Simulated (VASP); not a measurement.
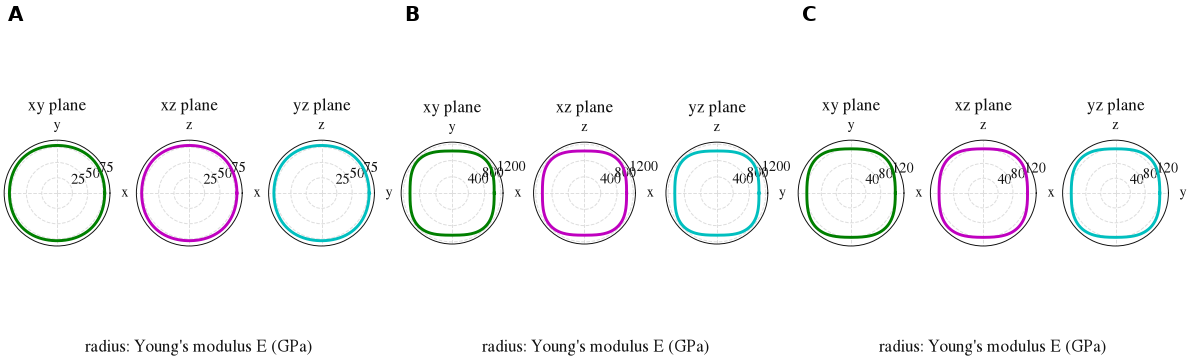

Each panel shows the Young's modulus as a function of direction in the xy, xz and yz planes for one of these solids: C, Fd-3m (No. 227), 5.6 Å³/atom; Li₂S, Fm-3m (No. 225), 15.1 Å³/atom; TeRh, Pm-3m (No. 221), 18.0 Å³/atom.

Method: plane-wave DFT, no spin polarisation; elastic constants in Voigt order on the axes of the given cell (VASP 6.6.1). Level: PBEsol.

Match the panels to the solids.

A is Li₂S (E along x, y, z: 77.7, 77.7, 77.7 GPa); B is C (E along x, y, z: 1040, 1040, 1040 GPa); C is TeRh (E along x, y, z: 119, 119, 119 GPa).

Run times: 3 timed runs behind this (PBEsol elastic-constant; inputs of 2 to 3 atoms) took 75 s to 40 min of wall time each, on one MPI rank of various AMD EPYC and Intel Xeon processors. The hosts were shared with other jobs.
